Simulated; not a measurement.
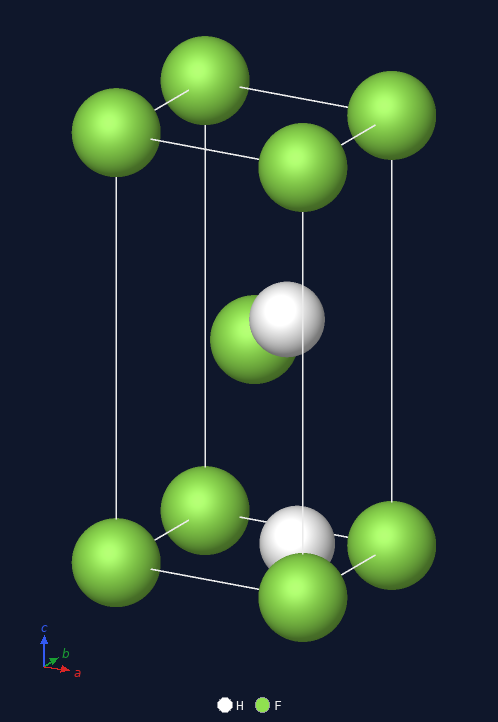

The image is a spheres-only drawing of a crystal, viewed slightly off an axis. The unit cell is outlined; an atom on or near a face, edge or corner is repeated at each equivalent position.

HF, a = 2.79 Å, b = 2.79 Å, c = 5.18 Å, α = 90.00°, β = 90.00°, γ = 106.43°.

Theory: DFT LDA, scalar-relativistic, plane waves, PAW. Numerical settings: plane waves to 420 eV, an 8×8×6 k-point mesh, Gaussian smearing of 0.05 eV, no spin polarisation.

Does it come out as a metal, or with a gap?

Answer. An insulator at this level, with a gap of 5.41 eV on the k-mesh (the true edges may lie between mesh points, so the gap can be somewhat smaller).

State the hydrostatic pressure.

Answer. The computed pressure is 4.7 GPa (compressed: it would expand). The stress isn't hydrostatic: its largest component is 26.3 GPa in size.

It derives from a structure listed in the Materials Project. The cell was then strained or its atoms displaced on purpose. A calculation with the program used it as input.

At this level of theory the cell isn't at rest (compressed, at 5 GPa and force components up to 12.5 eV/Å), so its distances can differ from those at equilibrium, the more so the softer the solid.

Run time: the LDA single point behind this (4 atoms in its input) took 6.5 s of wall time on one thread (processor not recorded). The program was a development build.
